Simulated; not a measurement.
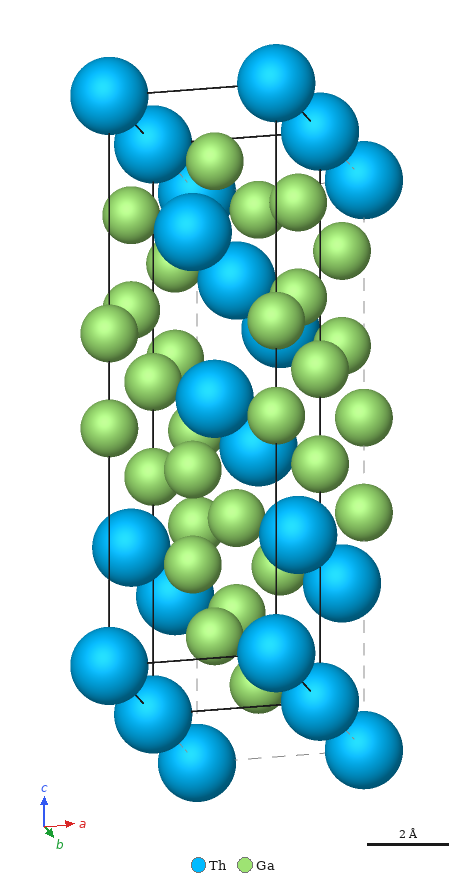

The image is a spheres-only drawing of a crystal, viewed from a general direction. A 1×2×1 array of cells is drawn; the conventional unit cell has the solid edges. Cell: a = 4.271 Å, b = 4.271 Å, c = 14.745 Å, α = 90.00°, β = 90.00°, γ = 90.00°.

What is this?

Its composition is ThGa$_{2}$. Space group I4_1/amd (No. 141), lattice body-centred tetragonal. It has 12 atoms to the cell (4 Th, 8 Ga). The Th atoms are each bonded to twelve Ga at about 3.3 Å. Ga is linked to six Th and three Ga (about 3.3 Å to Th, 2.5 Å to Ga).

The cell started as a structure as deposited in the Crystallography Open Database. Earlier steps of the study may have refined or changed the cell and positions. The program was used for an electronic-structure calculation on it.

Time and hardware: the PBE single point behind this (6 atoms in its input) needed 82 s of wall time on 4 threads of Arm Neoverse V1, with a peak memory of 1.7 GiB. The host was shared, and the program was a development build.
